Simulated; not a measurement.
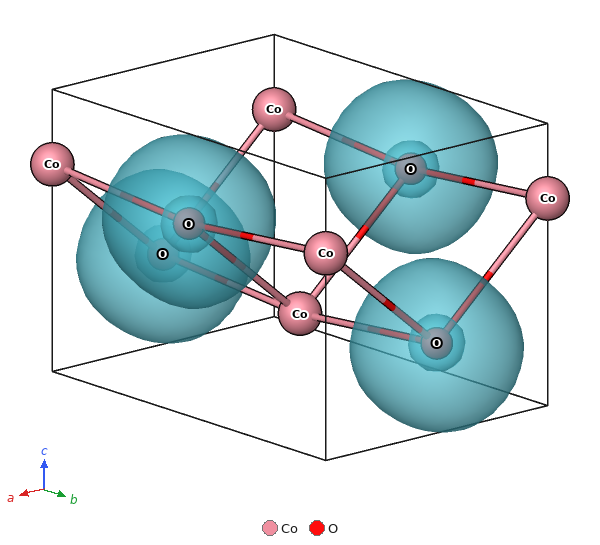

CoO. Isosurface of the electron localisation function at 0.6 (cyan), seen at an oblique angle. Core shells and regions of very low density are left out. Sticks mark near contacts.

Space group Pmmn; not relaxed (largest force 1.2 eV/Å); computed pressure about 6 GPa in this cell; spin-polarised.

Computed with DFT PBEsol, scalar-relativistic, plane waves, PAW.

Core electrons are frozen (PAW), and the valence fields are smoothed inside the atomic spheres.

Where are the electrons localised?

The ELF exceeds this value in two regions wrapped around O (the valence shell of each), counted in one cell of 4 atoms. Any copies at cell faces, edges or corners count once.

Values along some short contacts:
Co–O (1.92 Å): the ELF peaks at about 0.80 in the valence shell of O, 0.6 Å from its nucleus, and is about 0.15 at the midpoint (no shared electron pair shows on this line). Co–O (2.09 Å): the ELF peaks at about 0.80 in the valence shell of O, 0.6 Å from its nucleus, and is about 0.15 at the midpoint: no shared electron pair shows on this line.

Which magnetic arrangement did the calculation end in?

Parallel moments (a ferromagnetic arrangement) in this solution; site moments Co: +2.2 μB (×2) in one cell of 4 atoms, with smaller moments on other sites: O (up to +0.28 μB).

Timing: the PBEsol single point behind this (4 atoms in its input) needed 99 s (wall time) on 2 threads of virtual AMD Turin (Zen 5), with a peak memory of 1.7 GiB. Command: `dft run input.yaml --threads 2 --pin off --max-ram 5120MiB --backend cpu --events-out ev --progress --plain --runs-dir out`. The host was shared, and the program was a development build.
